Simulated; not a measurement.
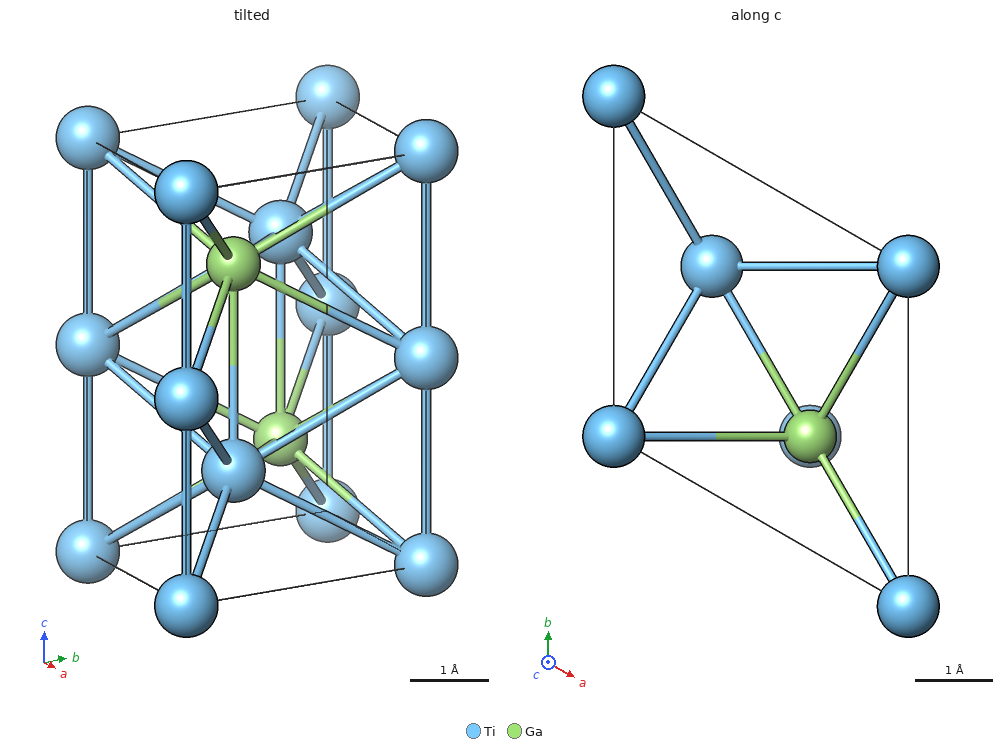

The crystal in a ball-and-stick representation, seen slightly off an axis and along the c axis. The conventional unit cell is outlined; an atom on or near a face, edge or corner is repeated at each equivalent position. Cell: a = 4.47 Å, b = 4.47 Å, c = 5.39 Å, α = 90.00°, β = 90.00°, γ = 120.00°.

The model was built from a structure as deposited in the Crystallography Open Database. Earlier steps of the study, as a rule a relaxation of our own, may have changed the cell and positions, so they can lie some per cent off the listed ones. It went into a calculation with the program.

> Describe the arrangement of the atoms.

Its composition is Ti2Ga. Space group P6_3/mmc (No. 194), lattice primitive hexagonal. The structure is of the kind named Ni₂In type. Cell content 4 Ti, 2 Ga; Z = 2. Around each Ga lie eleven Ti at about 2.6 to 2.9 Å. Ti takes two kinds of site: 2d with six Ti and five Ga (about 2.9 Å to Ti, 2.6 to 2.7 Å to Ga); 2a with eight Ti and six Ga (about 2.7 to 2.9 Å to Ti, 2.9 Å to Ga). The bonds build a three-dimensional framework.

The calculation: DFT PBEsol, scalar-relativistic, plane waves, PAW, with E_cut = 420 eV, a 12×12×8 mesh of k-points, Gaussian smearing of 0.1 eV, no spin polarisation.

> What does the calculation say: metal or gapped?

A metal: bands cross the Fermi level.

> How are the electrons shared out in a Bader analysis?

Ti +0.65 to +0.79 e; Ga -1.44 e.

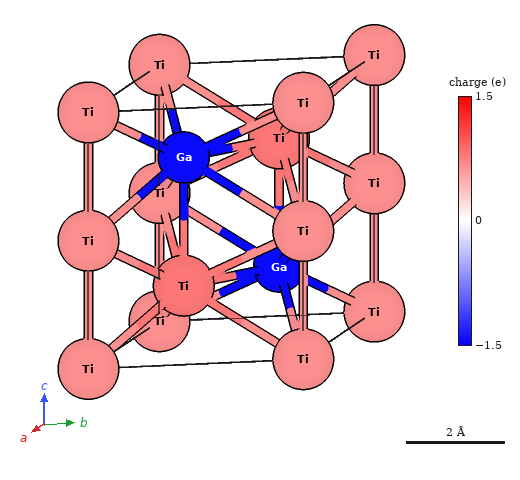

The atoms coloured by those charges. The run's cell of 6 atoms is drawn.

> Does this geometry sit at a stationary point of the energy?

Yes. All forces vanish to within 0.01 eV/Å. The pressure is 0.0 GPa, close to zero.

A run of the PBEsol single point behind this (6 atoms in its input) took 3.5 min on one thread of Arm Neoverse V1, with a peak memory of 0.9 GiB. Command: `dft run input.yaml --threads 1 --pin off --max-ram 2560MiB --backend cpu --events-out ev --progress --plain --runs-dir out`. The host was shared, so the time is rough. The program was a development build.
